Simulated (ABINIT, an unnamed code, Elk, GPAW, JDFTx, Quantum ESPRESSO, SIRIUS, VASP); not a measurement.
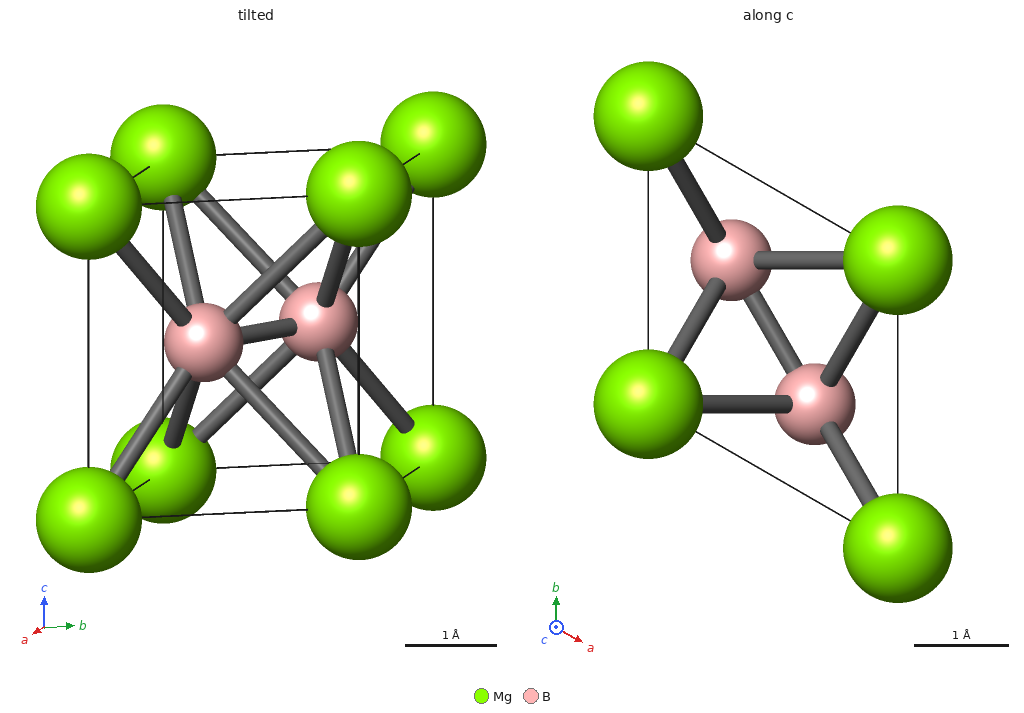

MgB₂, AlB₂ type, space group P6/mmm (No. 191), a = 3.085 Å, b = 3.085 Å, c = 3.523 Å, α = 90.00°, β = 90.00°, γ = 120.00° (9.68 Å³/atom). Structure drawing (ball-and-stick), viewed slightly off an axis and along the c axis. Lines trace the edges of the conventional unit cell. The cell is a structure as deposited in the Crystallography Open Database.

The cell was scaled uniformly, at fixed shape and fractional positions, in eight programs or potential sets. Alike in all runs: functional PBE; k mesh 10 × 10 × 8 on the run's cell of 3 atoms; occupations fermi-dirac, width 0.05 eV; no spin polarisation; no spin-orbit coupling.

Energies from Elk (all-electron):

| volume (Å³/atom) | E − E(lowest point) (meV/atom) |
| --- | --- |
| 9.098 | 14.40 |
| 9.292 | 5.39 |
| 9.485 | 0.72 |
| 9.679 | 0.00 |
| 9.873 | 2.87 |
| 10.066 | 9.03 |
| 10.260 | 18.17 |

> Fit a third-order Birch-Murnaghan equation of state to these points.

V0 = 9.62 Å³/atom, B0 = 152 GPa and B0′ = 3.6. V0 lies 0.6 % below the volume of the cell as given.

The same fit in all programs:

| program | V0 (Å³/atom) | B0 (GPa) | B0′ |
| --- | --- | --- | --- |
| Elk (all-electron) | 9.62 | 152 | 3.6 |
| JDFTx (PseudoDojo 0.5 standard) | 9.62 | 152 | 3.6 |
| unnamed code (unnamed-code PAW soft_1) | 9.62 | 152 | 3.6 |
| GPAW (PAW data 1.2.1) | 9.62 | 153 | 3.6 |
| ABINIT (JTH PAW PBE v2.0) | 9.63 | 152 | 3.6 |
| Quantum ESPRESSO (SSSP 1.3 efficiency) | 9.60 | 153 | 3.6 |
| VASP (PBE potentials, release 64 Mg, B) | ? | ? | ? |
| SIRIUS (PseudoDojo 0.4.1 standard) | 9.62 | 152 | 3.7 |

> What does VASP (PBE potentials, release 64 Mg, B) give?

V0 = 9.61 Å³/atom, B0 = 153 GPa and B0′ = 3.6. The other rows span 9.60 to 9.63 Å³/atom and 152 to 153 GPa.

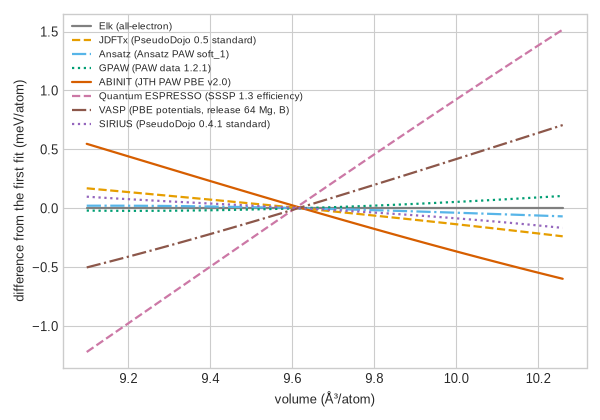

Each fitted curve, counted from its own minimum, less that of Elk (all-electron). With one functional throughout, the spread comes from potentials, basis sets and numerical settings; B0′ is uncertain by a few tenths over so narrow a range.

Caveat: the cell was scaled at fixed shape and fractional positions, which overstates the stiffness of a crystal with free parameters, most of all of layers and chains.

Wall times with 3 atoms in the input: PBE equation of state in the unnamed code, 8.2 s on one thread. Each time covers all that its run computed. The hosts were shared, and the unnamed code was a development build. Quantum ESPRESSO was version 7.5.
